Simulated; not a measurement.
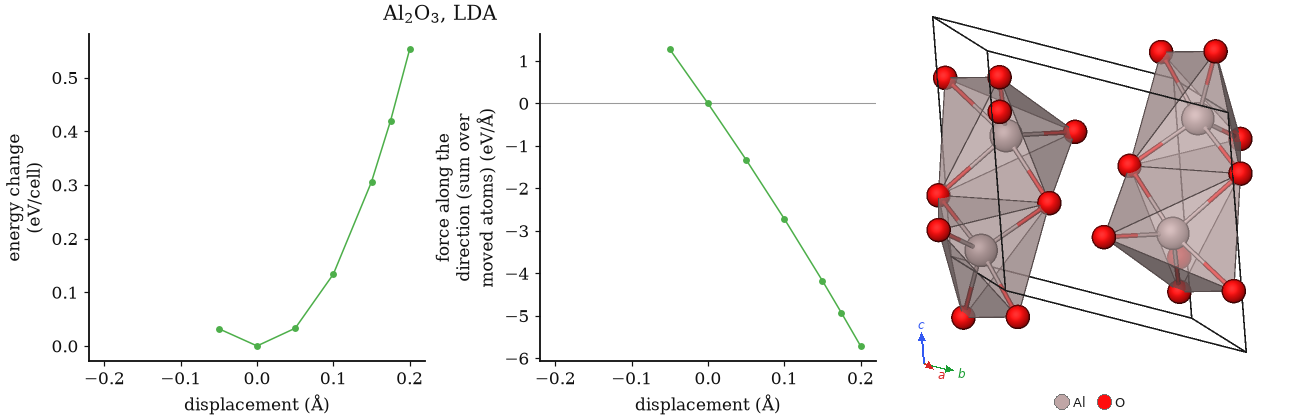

Plotted: energy change and force along the direction (sum over moved atoms) against displacement for Al₂O₃, space group C2/c (No. 15). The cell is drawn beside the plot.

Structure:
```
CELL_PARAMETERS angstrom
4.33002 -2.84511 0.03070
4.33002 2.84511 0.03070
-2.10523 0.00000 4.58901
ATOMIC_POSITIONS crystal
Al 0.07330 0.25662 0.58063
Al 0.92670 0.74338 0.41937
Al 0.25662 0.07330 0.08063
Al 0.74338 0.92670 0.91937
O 0.17676 0.39511 0.34936
O 0.04240 0.95760 0.25000
O 0.60489 0.82324 0.15064
O 0.82324 0.60489 0.65064
O 0.95760 0.04240 0.75000
O 0.39511 0.17676 0.84936
```

Computed with an electronic-structure code: one atom of a crystal moved along a line, all else fixed, by plane-wave density functional theory with PAW datasets, free energies less that of the undisturbed cell; scalar-relativistic. Level: LDA, no spin polarisation.

- wave cutoff: 420 eV
- k mesh: 6×6×6
- occupations: Gaussian
- smearing width: 0.05 eV
- k shift: (0, 0, 0) (mesh steps)
- start: relaxed
- moved atom: 5
- direction: (−0.5111, 0.6517, 0.5604) (Cartesian unit vector)

The points at displacement −0.200 Å, −0.150 Å and −0.100 Å are left out of the plot. What values does the calculation give there?

```tsv
displacement (Å)	energy change (eV/cell)	force along the direction (sum over moved atoms) (eV/Å)
-0.200	0.4951	4.9
-0.150	0.2813	3.7
-0.100	0.1264	2.5
```

Time and hardware: 10 of the runs behind this (LDA single point; inputs of 10 atoms) took 4.7 to 18 s of wall time each (median 12 s), on 2 threads of virtual AMD Turin (Zen 5). Launch command: `dft run input.yaml --threads 2 --pin off --max-ram 5120MiB --backend cpu --events-out ev --progress --plain --runs-dir out`. The hosts were shared, so the times are rough. The program was a development build.
